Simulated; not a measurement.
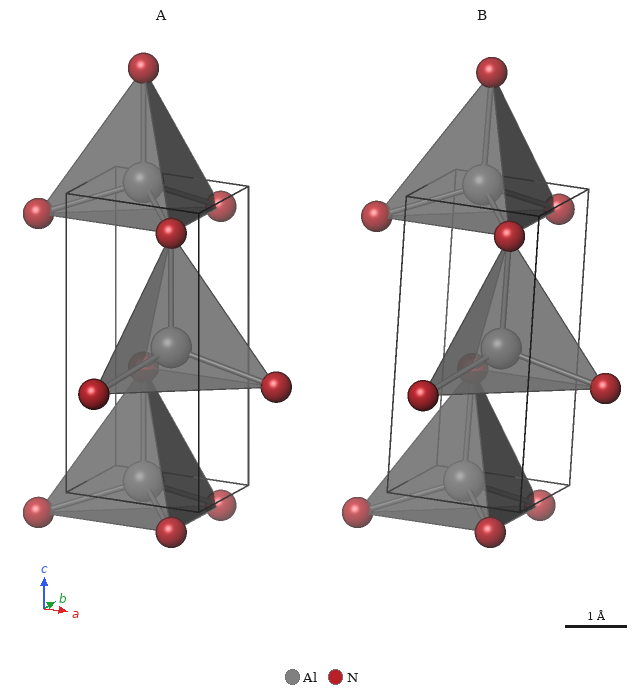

Two geometries of crystalline AlN (set up in P6_3mc): one is the relaxed structure, the other was perturbed away from it. The picture is a polyhedral view of the cell of the calculation, seen slightly off an axis.

Computed with DFT PBE, scalar-relativistic, plane waves, PAW. (plane-wave cutoff 420 eV; k-point mesh 12 × 12 × 6; occupations gaussian; smearing width 0.02 eV; no spin polarisation)

Q: Which is the distorted one, and what does the distortion cost?

A: Structure B is the perturbed one. Shear of c along a, +9.0 %, is applied. The cell is then held and the atoms relaxed. The energy rises by 29.5 meV per atom. Pressure: 0.0 GPa before, −0.2 GPa after. The principal stresses (compression positive) are 9.4 GPa along [3 0 −2], 0.2 GPa along [1 2 0], −10.2 GPa along [2 0 1]. The gap on the k-mesh: 4.03 eV before, 3.75 eV after. The drawn cell changes at constant volume: a = b unchanged at 3.130 Å, c 5.018 → 5.038 Å (+0.4 %), α 90.0° → 92.6°, β 90.0° → 84.9°. The largest moves relative to the cell, 0.017 Å, are those of N atoms. Largest moves by element: N 0.017 Å, Al 0.016 Å. Some distances before and after: Al–N 1.902 → 1.888 to 1.927 Å. The space group (tolerance 0.01 Å) goes from P6_3mc (No. 186) to Cc (No. 9).

Wall times with 4 atoms in the input, where recorded: PBE single point, 4 s on one thread of Arm Neoverse V1; PBE relaxation, 23 s on one thread of Intel Xeon 6975P-C (Granite Rapids). The times give a sense of scale, and aren't a controlled comparison. The hosts were shared, so the times are rough. The program was a development build.
